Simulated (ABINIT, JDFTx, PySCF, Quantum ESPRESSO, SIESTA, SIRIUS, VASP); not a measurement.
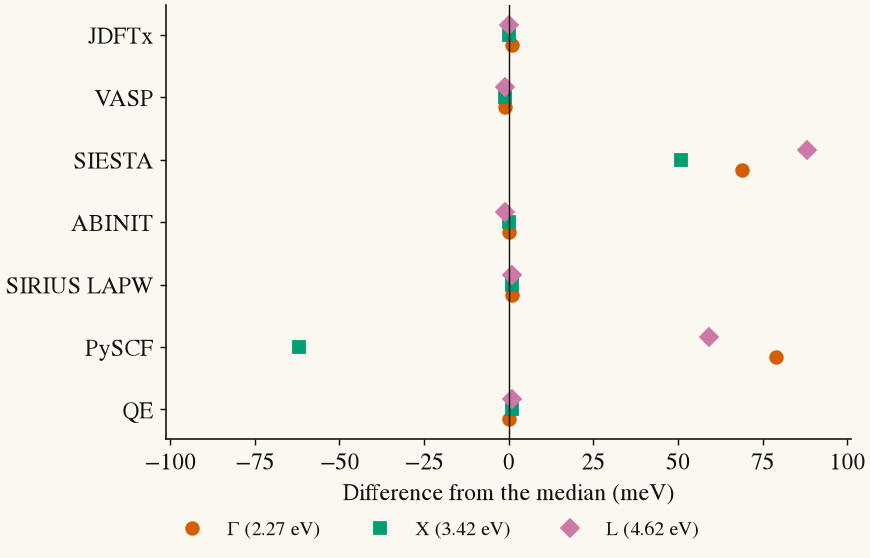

Lowest conduction level at each named k point, counted from the valence-band top at X, for antifluorite-type K₂S, space group Fm-3m, 3 atoms in the primitive cell; cubic a = 7.414 Å. Seven programs ran PBEsol (no spin polarisation, no spin-orbit coupling) on the same cell and 6×6×6 k mesh. The plot shows each result less the median of the plane-wave and all-electron runs, which the legend gives.

> What spread should one expect between these programs?

The plane-wave and all-electron programs (ABINIT, JDFTx, Quantum ESPRESSO, SIRIUS LAPW and VASP) agree within 3 meV at these points. SIESTA departs by up to +88 meV (at L) and PySCF departs by up to +79 meV (at Γ).

| program | kind | valence electrons | Γ (eV) | X (eV) | L (eV) |
| --- | --- | --- | --- | --- | --- |
| Quantum ESPRESSO | plane waves | 24 | 2.271 | 3.419 | 4.626 |
| PySCF | local basis | 24 | 2.350 | 3.356 | 4.684 |
| SIRIUS LAPW | all-electron | – | 2.272 | 3.419 | 4.626 |
| ABINIT | plane waves | 24 | 2.271 | 3.418 | 4.624 |
| SIESTA | local basis | 24 | 2.340 | 3.469 | 4.713 |
| VASP | plane waves | 24 | 2.270 | 3.417 | 4.624 |
| JDFTx | plane waves | 24 | 2.272 | 3.418 | 4.625 |

Settings. GBRV 1.5 PBEsol, 612 eV cutoff, Fermi-Dirac smearing of 0.05 eV (Quantum ESPRESSO 7.5). DZVP-MOLOPT-SR/GTH-PBE (potentials made for PBE), 6×6×6 k mesh in the self-consistent step, Fermi-Dirac smearing of 0.05 eV (PySCF 2.14.0). all-electron FP-LAPW, Fermi-Dirac smearing of 0.05 eV (SIRIUS 7.12.0). PseudoDojo NC SR PBEsol v0.4.1 standard, 1007 eV cutoff, Fermi-Dirac smearing of 0.05 eV (ABINIT). PseudoDojo 0.4 standard (PBEsol files), Fermi-Dirac smearing of 0.05 eV (SIESTA). VASP PAW PBE potentials, release 64 (K_sv, S), 520 eV cutoff, Fermi-Dirac smearing of 0.05 eV (VASP 6.6.1). PseudoDojo-SR-PBEsol-0.4.1-standard with smoothed tails, 1007 eV cutoff, Fermi-Dirac smearing of 0.05 eV (JDFTx 1.7.0 (patched build)).

LDA, GGA and most meta-GGA functionals understate gaps. The cell is a database's computed one. SIESTA and PySCF: the basis of atomic orbitals isn't converged, which shifts gaps and empty levels. VASP: the PAW data sets were made with another functional. PySCF: the potentials were made for another functional.

Wall-clock times with 3 atoms in the input: PBEsol single point in Quantum ESPRESSO, 31 s on 2 MPI ranks. The hosts were shared with other jobs, which can slow a run.
